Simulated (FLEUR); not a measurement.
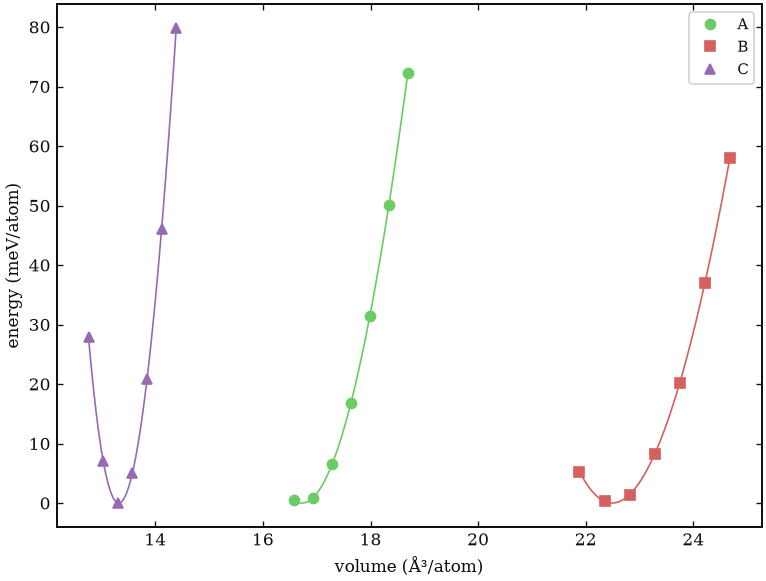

The plot gives the computed energy against volume, with one curve for each element, for Ru, Ti and Zr (all in space group P6_3/mmc (No. 194)). The labels are replaced by letters.

How it was computed, with FLEUR MaX-R8.1 (later development tree): all-electron LAPW DFT, no spin polarisation; energies at scaled volumes of the given cell, shape and fractions fixed, counted from the fit's minimum, third-order Birch-Murnaghan fit. Level: PBEsol.

- occupations: Fermi–Dirac
- smearing width: 0.05 eV
- potentials: all electron

Question: Which letter stands for which compound?

Answer: A: Ti; B: Zr; C: Ru.

Caveats: the atomic fractions, and in a volume scan the shape, are frozen while scaling, which makes layered, chain and framework solids too stiff.
